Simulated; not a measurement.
```
Ni
1.0
     2.44802    0.00000    0.00000
    -1.22401    2.12005    0.00000
     0.00000    0.00000    4.07281
Ni
2
Direct
  0.66667 0.33333 0.75000
  0.33333 0.66667 0.25000
```

Space group P6₃/mmc; a cell that goes back to a database of computed crystals (as listed there, or changed since), not necessarily the ambient phase; computed pressure about 7 GPa in this cell; spin-polarised.

These are results of Kohn-Sham DFT of a periodic cell, PBE, built-in PAW, not measurements.

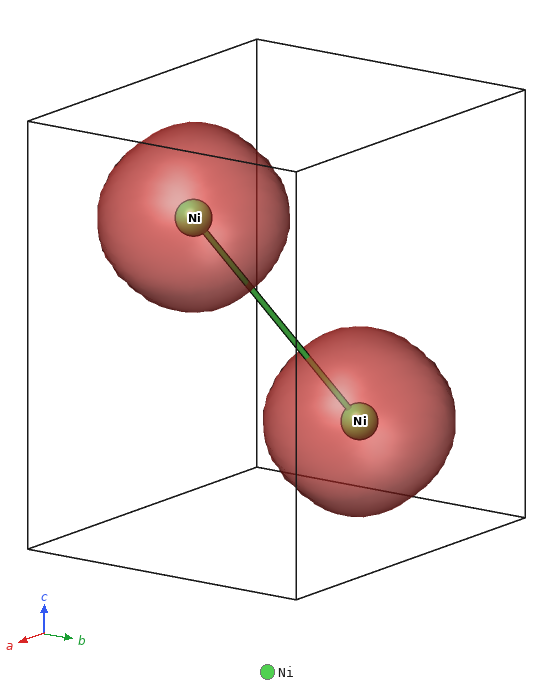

Ni. Isosurface of the magnetisation density (up minus down) at +0.04 e/Å³ (red), seen at an oblique angle. Sticks mark near contacts.

Which atoms carry the moments, and with what signs?

Answer. The largest spin moments sit on Ni: +0.7 μB (×2) in one cell of 2 atoms: parallel main moments (a ferromagnetic arrangement) in this solution. The cell of the calculation (2 atoms) carries 1.3 μB of net spin moment.

Cost: the PBE single point behind this (2 atoms in its input) needed 3.7 s on 2 threads of Arm Neoverse V2, with a peak memory of 0.35 GiB. The host was shared, so the time is rough. The program was a development build.
